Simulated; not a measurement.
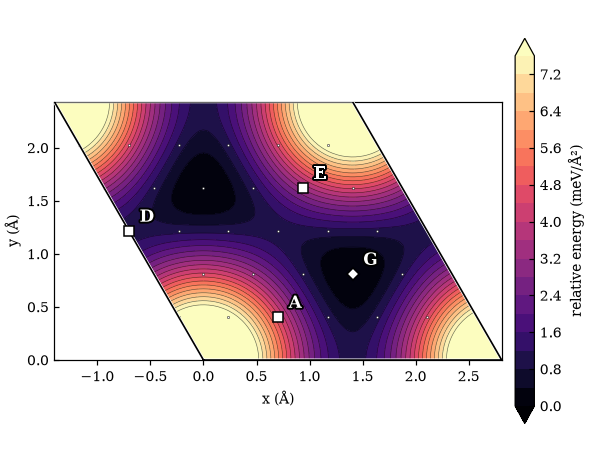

A bilayer of two NiO₂ sheets (1T type), the upper one turned by 180 degrees about the normal (6 atoms in the cell). 
- The upper layer of a bilayer is slid over the lower one; relaxed at each slide: nothing; the origin of the map has O4 above O3; the distance between the facing planes is held at 2.55 Å.
- Places are given modulo a cell vector. The map is drawn in real space over the plane of the slide.
- The scan uses a 6 × 6 grid; 7 points were computed and 29 follow by symmetry.
- All energies are given in meV/Å² relative to the lowest grid point.
- At a held distance the lowest stacking need not be the one that binds best once the distance relaxes.
- Level of theory: DFT PBE+D3(BJ), scalar-relativistic, plane waves, PAW. Settings: cutoff 420 eV, k-mesh 12×12×1, gaussian smearing 0.05 eV, no spin polarisation.

In the figure: filled contours, dots at the grid points, the outline of one cell of the plane, one colour for all values above the top of the scale, lettered points. Between grid points the surface is interpolated.

Is D the lowest point of the computed grid?

Answer. No. D lies 1.0 meV/Å² above the lowest grid point, which is at (2/6, 4/6) of the cell vectors.

Rank the lettered points by energy, lowest first.

Answer. G (0.0 meV/Å²), D (1.0 meV/Å²), E (3.3 meV/Å²), A (4.5 meV/Å²).

Run time: the run behind this (6 atoms in its input) took 8.1 min on one thread of Arm Neoverse N1. The command was `dft run input.yaml --threads 1 --pin off --max-ram 3072MiB --backend cpu --events-out ev --progress --plain --runs-dir out`. The host was shared with other jobs. The program was a development build.
